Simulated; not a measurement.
TaN

The calculation's input:

```
crystal:
  lattice:
    - [3.0480018421, 0.0, 0.0]
    - [-1.5240009211, 2.639647026, 0.0]
    - [0.0, 0.0, 4.9179997798]
  atoms:
    - { symbol: Ta, position: [0.0, 0.0, 0.0], spin: 0.05 }
    - { symbol: Ta, position: [0.0, 0.0, 0.5], spin: 0.05 }
    - { symbol: "N", position: [0.3333333333, 0.6666666667, 0.25] }
    - { symbol: "N", position: [0.6666666667, 0.3333333333, 0.75] }
basis:
  ecutwfc: 420
  ecutrho_ratio: 4
kpoints:
  mp_grid: { grid: [12, 12, 8] }
hamiltonian:
  xc: pbe
scf:
  occupations: { method: gaussian, width: 0.05 }
  lower_state_search: "off"
output:
  forces: true
  stress: true
  eigenvalues: true
  populations: true
  eigenstates:
    nscf_kmesh: { grid: [16, 16, 10] }
    de_dk: true
    e_range: [-2.5, 2.5]
  write_density: true
  write_potential: true
  elf: true
  volumetric_format: npy
magnetization:
  spin_polarized: true
checkpoint:
  read: start.run
  write: ck
  compress: false
  write_wavefunctions: false
  write_every: 100000
```

Command:

```sh
dft run input.yaml --threads 4 --pin off --max-ram 9216MiB --backend cpu --events-out ev --progress --plain --runs-dir out
```

Below, planes, directions and counts refer to the conventional cell (a = 3.05 Å, b = 3.05 Å, c = 4.92 Å, α = 90.00°, β = 90.00°, γ = 120.00°).

Space group P6₃/mmc; started from the TaN prototype; computed pressure about 60 GPa in this cell; the program warned that a starting moment wasn't kept; spin-polarised, but the moments vanished.

These are results of an electronic-structure code, DFT PBE, scalar-relativistic, plane waves, PAW, not measurements.

### What will maps of the valence pseudo-density and electron localisation function show?

Ta–N (2.15 Å): ρ at the midpoint is about 0.63 e/Å³; the ELF peaks at about 0.80 in the valence shell of N, 0.6 Å from its nucleus, and is about 0.15 at the midpoint (no localised pair shows between them).
Ta–Ta (2.46 Å): the density is about 0.6 e/Å³ at the midpoint; the ELF is about 0.30 at the midpoint.

### Metal or insulator at this level of theory?

It has no gap at the Fermi level in this calculation; for some compounds with open d or f shells that is a failure of the functional, or of the magnetic order tried, and not a property.

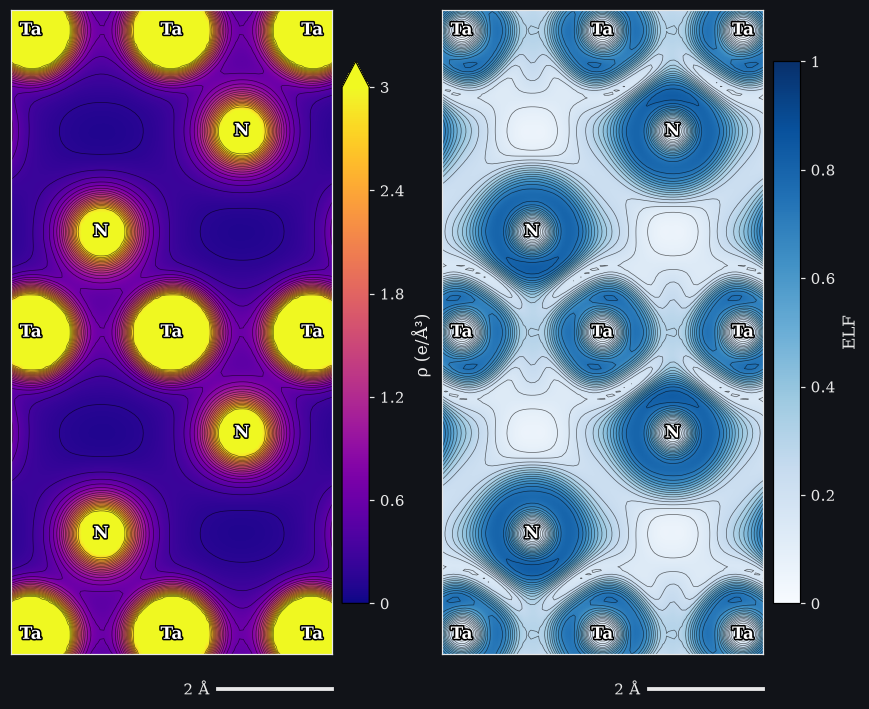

Computed valence pseudo-density and electron localisation function on the (110) plane of the conventional cell, in this order. 

The density is the valence pseudo-density of a PAW calculation; it isn't the true density close to the nuclei.

Time and hardware: the run behind this (4 atoms in its input, 3 SCF iterations) took 6.6 s (wall time) on 4 threads of Arm Neoverse V1, with a peak memory of 0.48 GiB. The host was shared, so the time is rough. The program was a development build.
